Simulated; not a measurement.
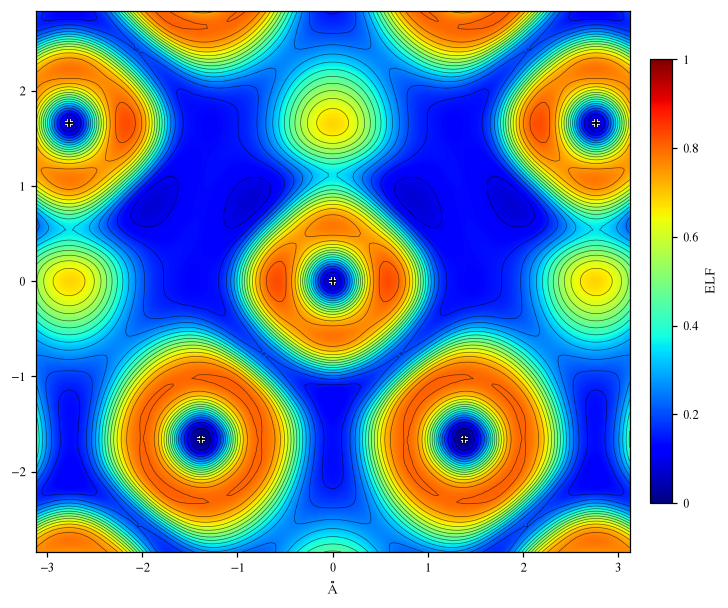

The ELF on a plane through atoms (crosses mark nuclei in the plane).

Method: DFT, PBEsol, PAW with the program's default frozen-core files, scalar-relativistic.

Candidates:
A. Mg₂Si, a = 6.52 Å, b = 6.52 Å, c = 6.52 Å, α = 90.00°, β = 90.00°, γ = 90.00°. Space group Fm-3m; computed pressure about −4 GPa in this cell.
B. NbN, a = 2.88 Å, b = 2.88 Å, c = 5.54 Å, α = 90.00°, β = 90.00°, γ = 120.00°. Space group P6₃/mmc; changed on purpose from its base cell (equal xx and yy strain of -3 %, PAW files); computed pressure about 19 GPa in this cell.
C. InP, a = 4.12 Å, b = 4.12 Å, c = 5.71 Å, α = 90.00°, β = 90.00°, γ = 90.00°. Space group I4/mmm; changed on purpose from its base cell (equal xx and yy strain of +2 %, PAW files); computed pressure about −10 GPa in this cell.

Question: Which system is this?

Answer: Candidate B: NbN on the (110) plane of the conventional cell, which holds Nb and N. Nb–N (2.16 Å): the ELF peaks at about 0.80 in the valence shell of N, 0.6 Å from its nucleus, and drops to about 0.20 between the two atoms (no shared electron pair shows on this line).

Time and hardware: 3 timed runs behind this (inputs of 2 to 4 atoms) needed 6.3 to 8.8 s of wall time each, on one thread of Arm Neoverse N1 or Arm Neoverse V1. Launch command of the longest: `dft run input.yaml --threads 1 --pin off --max-ram 3072MiB --backend cpu --events-out ev --progress --plain --runs-dir out`. The hosts were shared, and the program was a development build.
